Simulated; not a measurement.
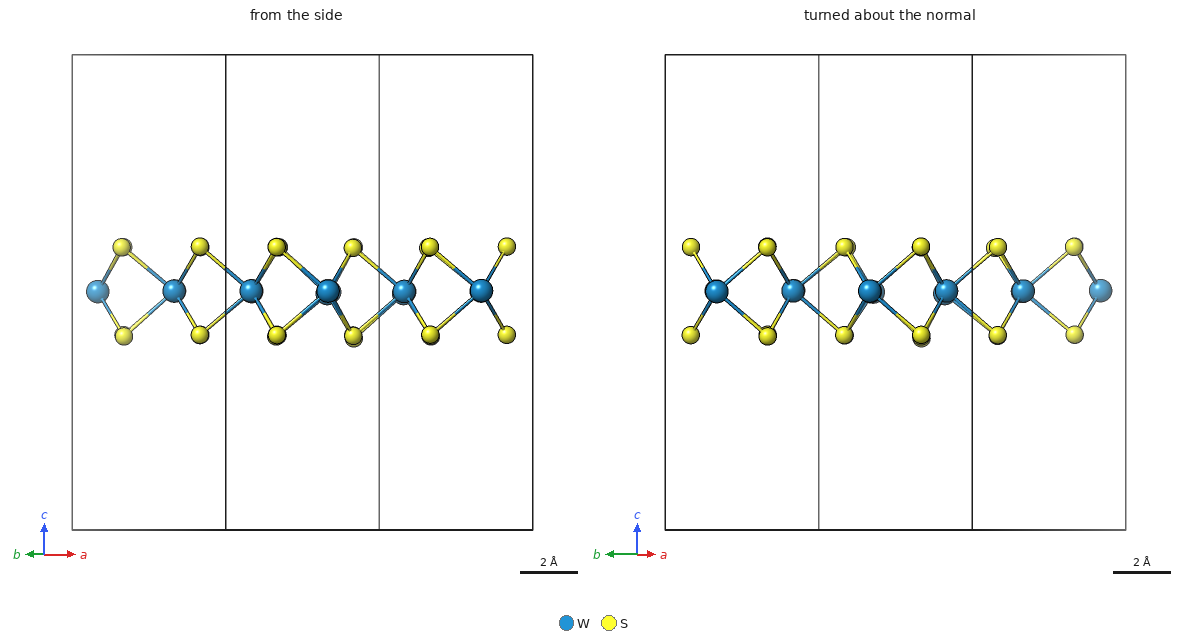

A ball-and-stick picture of a periodic sheet, seen from the side and turned about the normal. The surface normal points up in side views; the box is the simulation cell.

The cell holds 12 W, 23 S.

Q: Give the termination of both faces.

A: The top face ends in S, the bottom face in S.

Q: How far apart are the outermost atoms along the normal?

A: About 3.3 Å from the lowest to the highest atom, with about 14 Å of vacuum to the next image.

Q: What layers make up the slab, from top to bottom?

A: Three planes: S / W / S.

Q: What is bonded to what?

A: Each S atom is coordinated by three W in a trigonal pyramidal arrangement at about 2.4 Å. Some metal-metal contacts may not be counted. The contacts within bonding distance build W12S23 layers parallel to the surface.

It goes back to a structure listed in the Materials Project, repeated into a supercell with a point defect put in. The atoms were relaxed in a fixed cell with DFT PBE+D3(BJ), scalar-relativistic, plane waves, PAW.

The PBE+D3(BJ) relaxation behind this (35 atoms in its input) took 3.3 min on 4 threads of Intel Xeon Platinum 8488C (Sapphire Rapids), with a peak memory of 8.2 GiB. The host was shared with other jobs. The program was a development build.
